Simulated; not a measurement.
Single-point calculation of Sn8H3NO16 (part 1 of 2)

System: Sn8H3NO16 (slab, 28 atoms in the cell).
Method: DFT PBE, scalar-relativistic, plane waves, PAW, no spin polarisation.

The structure derives from an entry of the Crystallography Open Database. It belongs to a series of runs on one base structure; here: the whole at its places in the relaxed adsorbed structure. Figures and captions count atoms from 1; the log counts them from 0 in places.

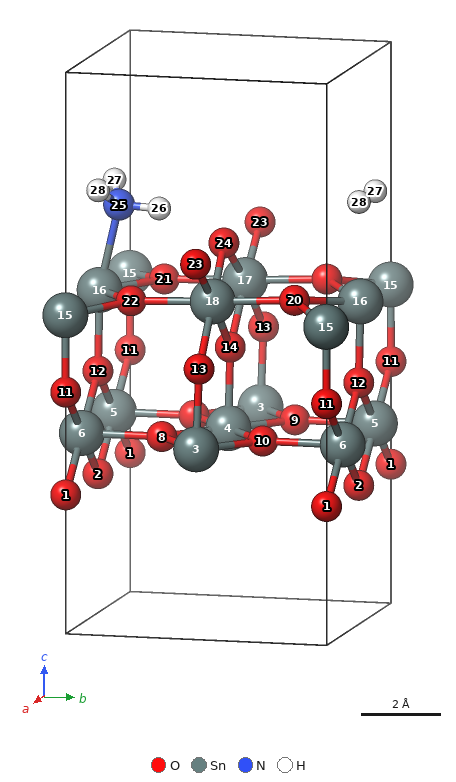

Figure 1. The structure as given in the input (ball-and-stick view of the cell of the calculation, with the vacuum cut short, seen slightly off an axis; atoms are numbered from 1 in the order of the input). An atom can appear more than once, as a periodic image.

Summary:

```tsv
quantity	value
outcome	converged
electrons treated	216
free energy	−57699.4844 eV
work function, top face	4.97 eV
work function, bottom face	6.62 eV
Fermi energy	−1.525 eV
gap on the k-point mesh	0.46 eV
work function (upper face)	4.97 eV
largest force (length of the vector)	3.020 eV/Å
hardware	4 threads of Arm Neoverse V2, 24 GiB of memory available, shared host
wall time	28 s (CPU time 87 s)
peak memory	2.5 GiB
```

Input file:
```yaml
crystal:
  lattice:
    - [6.4759818732, 0.0, 0.0]
    - [0.0, 6.8274058871, 0.0]
    - [0.0, 0.0, 25.6599740799]
  atoms:
    - { symbol: O, position: [0.0, 0.0, 0.3117696057] }
    - { symbol: O, position: [0.5, 0.0, 0.3117696057] }
    - { symbol: Sn, position: [0.0, 0.5, 0.3632266166] }
    - { symbol: Sn, position: [0.5, 0.5, 0.3632266166] }
    - { symbol: Sn, position: [0.25, 0.0, 0.3632266166] }
    - { symbol: Sn, position: [0.75, 0.0, 0.3632266166] }
    - { symbol: O, position: [0.25, 0.3066050869, 0.3632266166] }
    - { symbol: O, position: [0.75, 0.3066050869, 0.3632266166] }
    - { symbol: O, position: [0.25, 0.6933949131, 0.3632266166] }
    - { symbol: O, position: [0.75, 0.6933949131, 0.3632266166] }
    - { symbol: O, position: [0.0, 0.0, 0.4146836276] }
    - { symbol: O, position: [0.5, 0.0, 0.4146836276] }
    - { symbol: O, position: [-4.4076e-06, 0.5112440964, 0.4437687448] }
    - { symbol: O, position: [0.4999996492, 0.5072660125, 0.4445175255] }
    - { symbol: Sn, position: [1.52987e-05, -0.001426855, 0.4917372544] }
    - { symbol: Sn, position: [0.5000304703, 0.006447823, 0.4960889291] }
    - { symbol: Sn, position: [0.2479622722, 0.5022214479, 0.500935879] }
    - { symbol: Sn, position: [0.7520305173, 0.5022214806, 0.5009350554] }
    - { symbol: O, position: [0.2488731006, 0.8155102384, 0.5056074568] }
    - { symbol: O, position: [0.7511588011, 0.8155107766, 0.5056088116] }
    - { symbol: O, position: [0.2420898513, 0.1907953225, 0.4981953635] }
    - { symbol: O, position: [0.7579542065, 0.1907991693, 0.4982008507] }
    - { symbol: O, position: [-1.10102e-05, 0.4979687485, 0.5486145071] }
    - { symbol: O, position: [0.4999974339, 0.4828477158, 0.5485718118] }
    - { symbol: "N", position: [0.5001516602, 0.0810685298, 0.5823525792] }
    - { symbol: H, position: [0.4999671226, 0.2347348939, 0.5802421495] }
    - { symbol: H, position: [0.372099392, 0.03201307, 0.601493615] }
    - { symbol: H, position: [0.6283732876, 0.0323125113, 0.6014783767] }
basis:
  ecutwfc: 420
kpoints:
  mp_grid: { grid: [3, 2, 1] }
hamiltonian:
  xc: pbe
scf:
  occupations: { method: gaussian, width: 0.05 }
output:
  forces: true
  eigenvalues: true
  write_density: true
  volumetric_format: npy
efield:
  axis: 3
  dipole_correction: true
  ramp_width: 0.04
```

Run as:
```bash
dft run input.yaml --threads 4 --pin off --max-ram 10240MiB --backend cpu --events-out ev --progress --plain --runs-dir out
```

Output:
```
Engine: dft, aarch64-unknown-linux-gnu
Pseudopotentials: kind: paw
Pseudopotential: O, paw, valence charge 6, recommended cutoff 420 eV (normal), O.paw
Pseudopotential: Sn, paw, valence charge 14, recommended cutoff 420 eV (normal), Sn.paw
Pseudopotential: N, paw, valence charge 5, recommended cutoff 420 eV (normal), N.paw
Pseudopotential: H, paw, valence charge 1, recommended cutoff 420 eV (normal), H.paw
Functional definition: PBE
  parameter kappa = 0.804
  parameter beta = 0.06672455060314922
  exchange = pbe_x(kappa = kappa, mu = beta*pi^2/3)
  correlation = pbe_c(beta = beta)
Crystal: 28 atoms, lattice volume = 1134.534 Å³
Basis set: ecut = 420 eV, 22195 PW (Γ), exchange–correlation on 90×96×360 points (8 copies of the dense FFT grid, shifted against one another)
Bands: 136, of which v1, the nominal top of the filled ones, is band 108 counted from 1 (107 counted from 0)
Symmetry: 1 space group operations
Space group: P1 (ITA 1), of the structure as read, at distance tolerance 1.0e-4 Å
k-points: 4 of 6 (time reversal used)
Non-local potential: O, projectors of the file, l = 0: 2, l = 1: 2, l = 2: 1
Non-local potential: Sn, projectors of the file, l = 0: 2, l = 1: 2, l = 2: 2, l = 3: 2
Non-local potential: N, projectors of the file, l = 0: 2, l = 1: 2, l = 2: 1
Non-local potential: H, projectors of the file, l = 0: 2, l = 1: 1
PAW form: soft (Blöchl's): semilocal exchange-correlation on the pseudo side does not see the compensation charge
PAW one-centre angular grid: O, 110 points (default); XC on 64 Gauss nodes
PAW one-centre angular grid: Sn, 590 points (default); XC on 64 Gauss nodes
PAW one-centre angular grid: N, 110 points (default); XC on 64 Gauss nodes
PAW one-centre angular grid: H, 110 points (default); XC on 64 Gauss nodes
Initial density: superposition of atomic densities (neutral atoms: chi_scale 0, normalization atom), corrected by the library's trained network
Initial wavefunctions: pseudopotential atomic-orbital guess
Functional: x = pbe(κ = 0.804, μ = 0.2195149727645171), c = pbe(β = 0.06672455060314922)
SCF iter   1: F=—  HF=-57699.523425 eV  |F-HF|=—  |Δ(HF+E_count)|=         —  Δρ=3.69e-3  dr2=2.59e-1  ethr=1.77e-3  p=0.395 e·Å  D=6.30e-2 V/Å  ΔV_dip=-1.62 eV  dr2_dipole=1.22e-3  V_vac-E_F(+/−)=4.96/6.57 eV  ⟨swp⟩=7.0  Hψ=2350  notcnv=0  defer=55
efield: sawtooth ramp at fractional position 0.9366 (placed from the atoms, in the widest stretch of the axis that holds none; the zero of the levels goes with the place), width 0.0400; the density the first Hamiltonian is built on has a dipole p = 0.395 e·Å; the dipole correction subtracts the counter field D = 6.30e-2 V/Å, which shifts the + side's vacuum level by -1.62 eV against the − side's; the planar-averaged density in the ramp window peaks in size at 2.2e-6 e/Å³
preconditioner: auto → Resta (q_TF=auto, 2.069 Å⁻¹)  ε∞=1.8  [insulator: Δε(μ)=0.604 eV  Ē_g=17.820 eV  σ=0.050 eV  W_gap=1.00  n_scr=152 (ndim 8)  ℏωp=16.2 eV  f_vac=0.678  D(μ)=0.00/eV (n_scr^D=0)  ε∞_Penn≈1.8  vacuum switching on, ρ_ref=2.3e-2 e/Å³]
SCF iter   2: F=—  HF=-57699.520710 eV  |F-HF|=—  |Δ(HF+E_count)|=   2.71e-3  Δρ=4.48e-3  dr2=2.50e-1  ethr=1.20e-4  p=0.376 e·Å  D=5.99e-2 V/Å  ΔV_dip=-1.54 eV  dr2_dipole=2.77e-4  V_vac-E_F(+/−)=5.00/6.54 eV  ⟨swp⟩=3.2  Hψ=917  notcnv=0  defer=81
SCF iter   3: F=—  HF=-57699.484985 eV  |F-HF|=—  |Δ(HF+E_count)|=   3.57e-2  Δρ=1.17e-3  dr2=1.61e-2  ethr=1.16e-4  p=0.371 e·Å  D=5.92e-2 V/Å  ΔV_dip=-1.52 eV  dr2_dipole=8.43e-4  V_vac-E_F(+/−)=5.08/6.60 eV  ⟨swp⟩=2.5  Hψ=712  notcnv=0  defer=81
SCF iter   4: F=—  HF=-57699.484712 eV  |F-HF|=—  |Δ(HF+E_count)|=   2.73e-4  Δρ=6.76e-4  dr2=5.82e-3  ethr=7.44e-6  p=0.404 e·Å  D=6.44e-2 V/Å  ΔV_dip=-1.65 eV  dr2_dipole=4.34e-4  V_vac-E_F(+/−)=4.96/6.61 eV  ⟨swp⟩=2.0  Hψ=862  notcnv=0  defer=81
SCF iter   5: F=—  HF=-57699.484417 eV  |F-HF|=—  |Δ(HF+E_count)|=   2.95e-4  Δρ=1.90e-4  dr2=3.08e-4  ethr=2.70e-6  p=0.399 e·Å  D=6.36e-2 V/Å  ΔV_dip=-1.63 eV  dr2_dipole=1.27e-5  V_vac-E_F(+/−)=4.99/6.62 eV  ⟨swp⟩=2.0  Hψ=701  notcnv=0  defer=81
SCF iter   6: F=—  HF=-57699.484584 eV  |F-HF|=—  |Δ(HF+E_count)|=   1.67e-4  Δρ=7.04e-5  dr2=4.73e-5  ethr=1.42e-7  p=0.402 e·Å  D=6.42e-2 V/Å  ΔV_dip=-1.65 eV  dr2_dipole=1.56e-9  V_vac-E_F(+/−)=4.98/6.62 eV  ⟨swp⟩=2.0  Hψ=694  notcnv=0  defer=81
SCF iter   7: F=—  HF=-57699.484405 eV  |F-HF|=—  |Δ(HF+E_count)|=   1.79e-4  Δρ=4.25e-5  dr2=1.70e-5  ethr=2.19e-8  p=0.403 e·Å  D=6.43e-2 V/Å  ΔV_dip=-1.65 eV  dr2_dipole=1.60e-10  V_vac-E_F(+/−)=4.97/6.62 eV  ⟨swp⟩=2.5  Hψ=946  notcnv=0  defer=81
SCF iter   8: F=—  HF=-57699.484409 eV  |F-HF|=—  |Δ(HF+E_count)|=   4.07e-6  Δρ=2.72e-5  dr2=7.92e-6  ethr=7.88e-9  p=0.403 e·Å  D=6.43e-2 V/Å  ΔV_dip=-1.65 eV  dr2_dipole=1.87e-9  V_vac-E_F(+/−)=4.97/6.62 eV  ⟨swp⟩=2.0  Hψ=679  notcnv=0  defer=81
SCF iter   9: F=—  HF=-57699.484409 eV  |F-HF|=—  |Δ(HF+E_count)|=   1.52e-7  Δρ=9.33e-6  dr2=5.35e-7  ethr=3.67e-9  p=0.403 e·Å  D=6.43e-2 V/Å  ΔV_dip=-1.65 eV  dr2_dipole=6.57e-10  V_vac-E_F(+/−)=4.97/6.62 eV  ⟨swp⟩=2.0  Hψ=679  notcnv=0  defer=81
SCF iter  10: F=—  HF=-57699.484410 eV  |F-HF|=—  |Δ(HF+E_count)|=   3.71e-7  Δρ=4.00e-6  dr2=1.33e-7  ethr=2.48e-10  p=0.403 e·Å  D=6.43e-2 V/Å  ΔV_dip=-1.65 eV  dr2_dipole=3.31e-10  V_vac-E_F(+/−)=4.97/6.62 eV  ⟨swp⟩=2.0  Hψ=687  notcnv=0  defer=81
SCF iter  11: F=-57699.484410 eV  HF=-57699.484410 eV  |F-HF|=4.07e-8  |Δ(HF+E_count)|=   1.12e-7  Δρ=1.40e-6  dr2=1.68e-8  ethr=4.63e-11  p=0.403 e·Å  D=6.43e-2 V/Å  ΔV_dip=-1.65 eV  dr2_dipole=2.59e-12  V_vac-E_F(+/−)=4.97/6.62 eV  ⟨swp⟩=20.2  Hψ=3379  notcnv=0
SCF 1 converged in 11 iterations: F = -57699.484410 eV  dr2 = 1.68e-8
  greatest PAW one-centre occupation: 0.996 electrons in one spin orbital (limit 2), on the Sn atom at site 14 (counted from 0), in its partial waves of l = 2
```

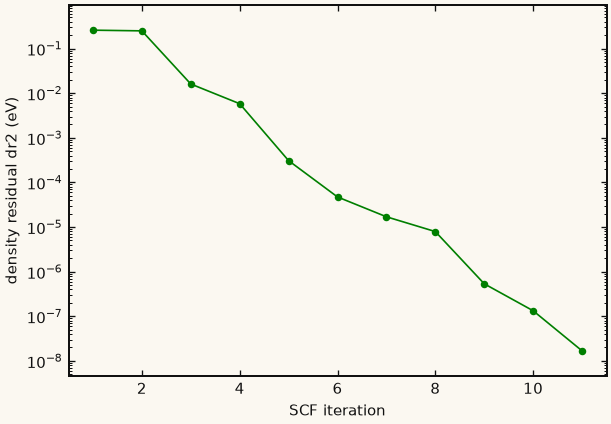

Figure 2. Convergence of the self-consistent field: density residual dr2 against the SCF iteration. The residual falls at every step.

```
SCF converged after 11 iterations
Free energy (F): -57699.484410 eV
Harris-Foulkes:  -57699.484410 eV  (|F-HF|=4.07e-8)
Internal energy: -57699.484410 eV  (E = F + TS)
E sigma→0 (E₀):  -57699.484410 eV
Fermi energy:    -1.525377 eV
Dipole field:    D = 0.064292 V/Å  (p = 0.403101 e·Å, saw-weighted, corrected)
Work function:   Φ+ = 4.9721 eV   Φ− = 6.6219 eV
Levels:          The Fermi level and band energies are counted from a zero that moves with the ramp; work functions are not
--- Per-component energies (eV) ---
  E_band       = -2972.235448
  E_kinetic    = 4470.375237
  E_local      = -230730.244079  (includes V_loc(G=0)·N_el)
  E_nonlocal   = 583.108084
  E_hartree    = 114305.199885
  E_xc         = -4298.858068
  E_vxc        = -2354.535648  (∫ρ·V_xc dr)
  E_paw        = -35828.813562  (= ΣΔE_a)
  E_vpaw       = -3558.577673  (= ΣTr[D̂ρ^β])
  E_aug_tail   = 0.035121  (compensation charges beyond the density's cutoff)
  E_efield     = 0.012958  (sawtooth field / dipole correction)
  E_vefield    = 7.198329  (∫n·V_field dr)
  E_ewald      = 93799.700014
  E_smearing   = -0.000000  (= −TS)
  E_closure    = 0.000000  (closes the sum)
  Σ components = -57699.484410   (vs F -57699.484410, Δ=0.00e0)
--- Forces (eV/Å), atoms counted from 1 ---
  atom   1  O     -0.00001616     0.02136115     1.27395299
  atom   2  O     -0.00003213     0.01640338     1.21841899
  atom   3  Sn    -0.00001952     0.09226100     2.29947117
  atom   4  Sn     0.00001446     0.09161071     2.42893769
  atom   5  Sn     0.14152954    -0.02634682    -3.01629501
  atom   6  Sn    -0.14157956    -0.02637597    -3.01637433
  atom   7  O     -0.00367232     1.14981176    -0.70421969
  atom   8  O      0.00366412     1.14978701    -0.70423212
  atom   9  O      0.02031663    -1.13958133    -0.79731828
  atom  10  O     -0.02032041    -1.13957150    -0.79735573
  atom  11  O      0.00013174    -0.14951033     0.33175387
  atom  12  O      0.00050713    -0.04174328     1.51120825
  atom  13  O      0.00035004     0.00172046     0.00132012
  atom  14  O      0.00004429     0.00130451     0.00149248
  atom  15  Sn     0.00081497     0.00190553    -0.01507456
  atom  16  Sn    -0.00093697     0.00274216    -0.01766629
  atom  17  Sn    -0.00275610    -0.00425720    -0.00092003
  atom  18  Sn     0.00261283    -0.00411474    -0.00123062
  atom  19  O      0.00545205    -0.00096048    -0.00930496
  atom  20  O     -0.00500790    -0.00185242    -0.01007997
  atom  21  O      0.00369143     0.00417749    -0.00892324
  atom  22  O     -0.00321893     0.00473249    -0.01065686
  atom  23  O      0.00108674     0.00112139    -0.00091750
  atom  24  O     -0.00027998    -0.00686793     0.00511994
  atom  25  N     -0.00189008    -0.01545467    -0.01476328
  atom  26  H      0.00086156     0.01317527     0.00938160
  atom  27  H     -0.00219213     0.00232076     0.02334754
  atom  28  H      0.00084479     0.00222491     0.02094648
  max |Σ_I F_I| component: 2.33e-5 eV/Å
--- Band table (eV) ---
```
